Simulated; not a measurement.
**Single-point calculation, with input and output: TaAl₇Ga₂₄N₃₂ (part 2 of 3)**

The same run, continued: TaAl₇Ga₂₄N₃₂ (defect cell, 64 atoms in the cell); DFT PBE, scalar-relativistic, plane waves, PAW, spin-polarised; cutoff 420 eV, 2×2×1 k-mesh, Gaussian smearing of 0.05 eV, collinear spins. The structure derives from a Materials Project entry.

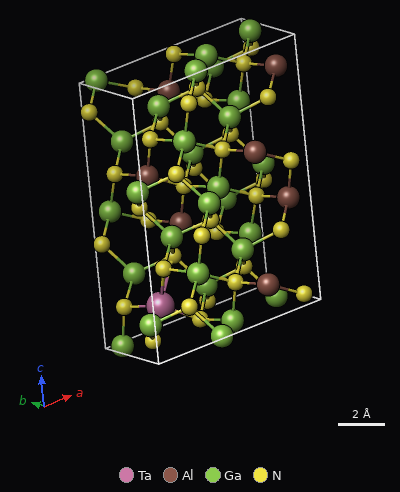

**Figure 1.** The structure as given in the input (ball-and-stick view of the cell of the calculation, seen at an oblique angle). An atom can appear more than once, as a periodic image.

## Output, continued
```
Per-site moments (μB) at R_I (Å): [(0.44475179414704546, 0.8212812197573577), (0.0002811214005966193, 0.7783146764026826), (0.001849325207228457, 0.7764318414612305), (0.00019241168597422596, 0.7740533887380834), (7.67656800374261e-5, 0.7769851872810511), (0.00020281090784259108, 0.7770479477799096), (0.0018012759452407001, 0.7764508974283659), (0.00014763214097420667, 0.7738021617792614), (0.0035893201090480293, 0.7920550679111639), (0.00035387609518866396, 0.79814227750846), (0.00020526050694065677, 0.798738356762839), (7.425853825380559e-5, 0.7985606427451162), (0.00015753706664180123, 0.7988985524971653), (0.00021431047891556096, 0.7992731782190503), (0.0004669535636461251, 0.798509897541271), (0.0037532553923263563, 0.7981403232771203), (0.004908335795507857, 0.794348285146494), (0.006190947846136137, 0.8004931406996071), (0.005662473532207979, 0.793272834221785), (0.00018426188251251415, 0.7994517970267497), (0.00018202882944444427, 0.7987471763903723), (6.539000514323924e-5, 0.7984338893360304), (0.00024619455863463983, 0.7988131412125964), (0.006135977427631721, 0.7989998084520417), (0.004489201362305384, 0.7997873387626595), (0.004425887190937904, 0.7991854265282695), (0.00018260008174658438, 0.8016883904779326), (0.00030894772723364907, 0.8004922962324705), (0.00020489286324746573, 0.8031482850014453), (0.0003254904016186956, 0.8026847219642567), (0.005504877166026495, 0.798652094704239), (0.004203616880443639, 0.8003883404374008), (-0.0044313080970807255, 0.8026133475049444), (0.0007795632572329984, 0.7783146764026826), (0.0012978991667736664, 0.7802499890305598), (0.002287711852717419, 0.7740533887380834), (0.0006694472193644563, 0.7771931160721323), (0.00048509191371354384, 0.7770479477799096), (0.0006950651848599779, 0.7805932375275201), (0.004091905114176256, 0.7738021617792614), (0.006089217049255372, 0.7810965225307078), (0.0050146225580298695, 0.781292652888466), (0.003743404832487694, 0.7812348609570123), (0.0013196808570754047, 0.7809196434078078), (0.0003476473950729584, 0.7764318414612305), (0.0002765488536159417, 0.7815311597212435), (0.0008373801745859762, 0.7764508974283659), (0.005228240036551893, 0.7812959885530405), (0.003873840846556301, 0.7928558712219987), (0.006241990610164886, 0.794348285146494), (0.002093280421544604, 0.7920550679111639), (0.003906095966158702, 0.793272834221785), (0.0007259065517064517, 0.7984338893360304), (0.0006560787608231441, 0.7985606427451162), (0.0035109506585793734, 0.798509897541271), (0.003247097174025407, 0.7981403232771203), (-0.0002661721812201213, 0.7980850332522028), (0.0006953099701534535, 0.7786448010543913), (0.0031317979263951745, 0.7778393973744173), (0.00021578742735272038, 0.7798215287612281), (0.000663726024173247, 0.7792528037043586), (0.001328419850617338, 0.7770278786458424), (0.0022058224829830443, 0.7785504592855633), (0.002787489943384308, 0.8046126094140814)]
Free energy (F): -116813.869824 eV
Harris-Foulkes:  -116813.869824 eV  (|F-HF|=2.75e-8)
Internal energy: -116813.860190 eV  (E = F + TS)
E sigma→0 (E₀):  -116813.865007 eV
Entropy (-TS):   -0.009633 eV (-0.151 meV/atom)
Fermi energy:    12.658509 eV
--- Per-component energies (eV) ---
  E_band       = -166.886312
  E_kinetic    = 7564.076071
  E_local      = -52979.983019  (includes V_loc(G=0)·N_el)
  E_nonlocal   = 11838.438843
  E_hartree    = 24232.998676
  E_xc         = -4089.317126
  E_vxc        = -4264.406764  (∫ρ·V_xc dr)
  E_paw        = -63578.813854  (= ΣΔE_a)
  E_vpaw       = -10791.006551  (= ΣTr[D̂ρ^β])
  E_aug_tail   = 0.001025  (compensation charges beyond the density's cutoff)
  E_ewald      = -39801.260806
  E_smearing   = -0.009633  (= −TS)
  E_closure    = 0.000000  (closes the sum)
  Σ components = -116813.869824   (vs F -116813.869824, Δ=0.00e0)
--- Forces (eV/Å), atoms counted from 1 ---
  atom   1  Ta    -0.00422963     0.00927030     0.01716020
  atom   2  Al     0.00347099     0.00221615    -0.00223263
  atom   3  Al     0.00147962     0.00955593    -0.00001734
  atom   4  Al    -0.00015674    -0.00146450    -0.00497455
  atom   5  Al    -0.00119443    -0.00168897    -0.00063836
  atom   6  Al    -0.00064828    -0.00074461    -0.00083619
  atom   7  Al     0.00297478    -0.00915409    -0.00440394
  atom   8  Al    -0.00192990    -0.00009718    -0.00060977
  atom   9  Ga    -0.00483577     0.00128967    -0.00197719
  atom  10  Ga    -0.00760598     0.00259968    -0.00813156
  atom  11  Ga     0.00284017    -0.00089635    -0.00203870
  atom  12  Ga    -0.00077856    -0.00091522    -0.00293664
  atom  13  Ga    -0.00082706    -0.00198479    -0.00208145
  atom  14  Ga    -0.00235474    -0.00207289    -0.00474623
  atom  15  Ga     0.00432029    -0.00012941    -0.00438312
  atom  16  Ga    -0.00255395    -0.00013947    -0.00567443
  atom  17  Ga     0.00317245     0.00826754     0.00101176
  atom  18  Ga    -0.00460132     0.00175252     0.01094123
  atom  19  Ga     0.00092982    -0.00300165     0.00380518
  atom  20  Ga    -0.00074789     0.00315317     0.00208425
  atom  21  Ga     0.00032339     0.00001257     0.00270683
  atom  22  Ga    -0.00003177    -0.00239524     0.00097846
  atom  23  Ga     0.00115174    -0.00496276     0.00173457
  atom  24  Ga    -0.00477131    -0.00261405     0.01072917
  atom  25  Ga     0.00047050    -0.00356627     0.00511405
  atom  26  Ga     0.00648939    -0.00997583     0.00122409
  atom  27  Ga    -0.00007243    -0.00216051     0.00290510
  atom  28  Ga    -0.00282428     0.00511033     0.00174671
  atom  29  Ga    -0.00257625    -0.00291777     0.00250974
  atom  30  Ga    -0.00076273    -0.00515939     0.00022161
  atom  31  Ga    -0.00182143     0.01002971     0.00464164
  atom  32  Ga     0.00769318     0.00958283     0.00049988
  atom  33  N      0.00199366    -0.00137982    -0.00457300
  atom  34  N     -0.00043080    -0.00224273     0.00420850
  atom  35  N     -0.00238580     0.00028179    -0.00166769
  atom  36  N     -0.00104468     0.00003406    -0.00200387
  atom  37  N      0.00036602     0.00168552     0.00031309
  atom  38  N      0.00022801     0.00167274     0.00145451
  atom  39  N     -0.00212619     0.00135973     0.00449235
  atom  40  N     -0.00200630    -0.00094185    -0.00278439
  atom  41  N     -0.00453729    -0.01107228    -0.00529608
  atom  42  N      0.00378380    -0.00457323    -0.00267811
  atom  43  N     -0.00415701     0.00261832    -0.00826563
  atom  44  N      0.00128408     0.00259971    -0.00170698
  atom  45  N     -0.00360210    -0.00031987    -0.00193055
  atom  46  N      0.00031702     0.00002453     0.00121145
  atom  47  N     -0.00247602     0.00207886    -0.00099755
  atom  48  N      0.00405393     0.00217597     0.00004767
  atom  49  N      0.00711579    -0.00452751    -0.00309215
  atom  50  N     -0.00219515     0.00354432     0.00020834
  atom  51  N      0.00323304     0.00380035    -0.00023095
  atom  52  N      0.00053164     0.00044172    -0.00144028
  atom  53  N     -0.00107394     0.00074267    -0.00172726
  atom  54  N      0.00198684    -0.00002032    -0.00146492
  atom  55  N      0.00528145     0.00144593    -0.00297546
  atom  56  N     -0.00269422    -0.00155785     0.00156557
  atom  57  N     -0.00077634    -0.00484051     0.00107099
  atom  58  N      0.00475842    -0.00424951    -0.00083286
  atom  59  N     -0.00060669     0.00117255    -0.00025024
  atom  60  N     -0.00044987    -0.00057413     0.00050145
  atom  61  N      0.00029767     0.00240872    -0.00286038
  atom  62  N      0.00011295     0.00402252     0.00171205
  atom  63  N     -0.00169070    -0.00109310    -0.00013609
  atom  64  N      0.00691659    -0.00151323     0.00579059
  max |Σ_I F_I| component: 5.49e-6 eV/Å
--- Band table (eV; the first three rows and the last of 8) ---
  k-point 0 ↑: bands = ["-56.8415", "-23.7408", "-23.6006", "-23.5707", "-6.3868", "-5.8229", "-5.8187", "-5.6590", "-5.5973", "-5.5763", ... 108 levels left out ..., "-3.5421", "-3.5377", "-3.5376", "-3.5227", "-3.5195", "-3.5083", "-3.4942", "-3.4884", "-3.4854", "-3.3911", "-3.3185", "-3.3007", "-3.2866", "-3.1531", "-3.1438", "-3.0949", "-2.9982", "-2.8088", "-2.8043", "-2.7340", "-2.6903", "-2.6705", "-2.5701", "-2.5105", "-2.4575", "-2.4169", "-2.4037", "-2.3853", "-2.3596",
      "-2.2554", "-2.1998", "-2.1871", "-2.1690", "-2.0785", "-1.9996", "-1.9753", "-1.8978", "-1.8863", "2.5962", "3.0114", "3.1967", "3.3156", "3.3950", "3.4232", "3.4731", "3.5022", "3.5579", "3.6773", "3.7049", "3.7491", "3.8518", "3.8937", "4.0106", "4.1846", "4.2279", "4.3427", "4.3875", "4.4724", "4.5613", "4.6169", "4.7701", "4.8207", "4.8447", "4.9158", "4.9760", "5.0641", "5.0931", "5.3036", "5.3476",
      "5.3746", "5.5362", "5.7247", "5.9346", "5.9728", "5.9821", "6.0091", "6.0776", "6.1022", "6.1469", "6.2328", "6.3072", "6.4205", "6.4675", "6.5379", "6.6551", "6.6806", "6.7711", "6.8293", "6.8757", "6.8774", "6.9143", "6.9592", "7.0022", "7.0709", "7.1311", "7.1572", "7.1904", "7.2563", "7.2861", "7.4172", "7.5316", "7.5707", "7.5868", "7.6416", "7.6528", "7.6833", "7.7175", "7.7524", "7.8853",
      "7.9427", "7.9771", "7.9966", "8.0374", "8.0644", "8.1087", "8.2190", "8.2360", "8.2664", "8.2850", "8.3288", "8.3393", "8.3981", "8.4464", "8.5049", "8.5248", "8.5612", "8.5763", "8.5800", "8.6563", "8.6954", "8.7426", "9.2882", "9.3579", "9.3941", "11.7888", "12.5162", "12.6994", "13.4372", "13.5812", "13.9368", "14.1496", "14.1908", "14.3206", "14.5859", "14.6660", "14.7321", "14.7658", "14.7891", "14.8764",
      "14.9252", "14.9824", "15.0244", "15.0906", "15.1700", "15.2035", "15.2397", "15.3446", "15.3784", "15.4882", "15.4929", "15.6733", "15.7341", "15.7604", "15.9559", "15.9787", "16.0667", "16.1194", "16.1401", "16.2527", "16.3183", "16.4329", "16.5498", "16.5986", "16.7461", "16.7564", "16.9277", "16.9961", "17.0139", "17.1297", "17.1938", "17.2122", "17.2714", "17.3322", "17.3581", "17.4741", "17.5415", "17.6539", "17.7000", "17.7361",
      "17.8480", "17.9662", "18.1326", "18.1888", "18.2331", "18.4371", "18.4767", "18.4944", "18.5177", "18.6729", "18.7117"]
  k-point 1 ↑: bands = ["-56.8415", "-23.7408", "-23.6006", "-23.5707", "-6.0897", "-6.0680", "-5.8085", "-5.8027", "-5.5857", "-5.5781", ... 108 levels left out ..., "-3.5397", "-3.5391", "-3.5371", "-3.5291", "-3.5225", "-3.5144", "-3.5111", "-3.5066", "-3.5000", "-3.4975", "-3.2469", "-3.2286", "-3.1751", "-3.1649", "-3.1000", "-3.0825", "-3.0480", "-3.0311", "-2.8252", "-2.7940", "-2.5966", "-2.5556", "-2.5488", "-2.5229", "-2.4988", "-2.4849", "-2.4152", "-2.4040", "-2.3569",
      "-2.3438", "-2.1477", "-2.1066", "-2.0103", "-2.0023", "-1.9805", "-1.9639", "-1.8536", "-1.8295", "3.0515", "3.1154", "3.1639", "3.2460", "3.3567", "3.3763", "3.4368", "3.4749", "3.5021", "3.5760", "3.6608", "3.6963", "3.7106", "3.7915", "3.8622", "3.9026", "3.9625", "4.0972", "4.3313", "4.4094", "4.4830", "4.5825", "4.6082", "4.6539", "4.7045", "4.8376", "4.8495", "5.0181", "5.3391", "5.3716", "5.3958",
      "5.4918", "5.5814", "5.7498", "5.7795", "5.9584", "6.1492", "6.1815", "6.2238", "6.3213", "6.3928", "6.4199", "6.4694", "6.5374", "6.5754", "6.6473", "6.7095", "6.7445", "6.8137", "6.9413", "7.0001", "7.0114", "7.0936", "7.1275", "7.1796", "7.2206", "7.2958", "7.3306", "7.3704", "7.3872", "7.4292", "7.4605", "7.4683", "7.4774", "7.4979", "7.5642", "7.5960", "7.6356", "7.7622", "7.8098", "7.8316",
      "7.9266", "7.9413", "7.9538", "8.0437", "8.0479", "8.0844", "8.1007", "8.1480", "8.1658", "8.1879", "8.2065", "8.2262", "8.2466", "8.2770", "8.3342", "8.4097", "8.4417", "8.4863", "8.5386", "8.7229", "8.7551", "8.9536", "9.0105", "9.0421", "9.1255", "12.4864", "12.6568", "13.2765", "13.4062", "13.4883", "13.6349", "14.0651", "14.2775", "14.3241", "14.3957", "14.4601", "14.5222", "14.6139", "14.6908", "14.8093",
      "14.8869", "14.9839", "14.9905", "15.0312", "15.1165", "15.2606", "15.2744", "15.3601", "15.4007", "15.4774", "15.5482", "15.6075", "15.6733", "15.7232", "15.8246", "15.8877", "16.0040", "16.1479", "16.2200", "16.3474", "16.4532", "16.4758", "16.5450", "16.6658", "16.6939", "16.7556", "16.9973", "17.0604", "17.0800", "17.1898", "17.2692", "17.3099", "17.3496", "17.4900", "17.5740", "17.5951", "17.7220", "17.7682", "17.7824", "17.8449",
      "17.8559", "17.8962", "18.0202", "18.1107", "18.2455", "18.3499", "18.4542", "18.5122", "18.5801", "18.6533", "18.7789"]
```

Timing: the run behind this (64 atoms in its input) took 4.5 min of wall time on 8 threads of Arm Neoverse N1, with a peak memory of 7 GiB. Launch command: `dft run input.yaml --threads 8 --pin off --max-ram 16384MiB --backend cpu --events-out ev --progress --plain --runs-dir out`. The host was shared, so the time is rough. The program was a development build.
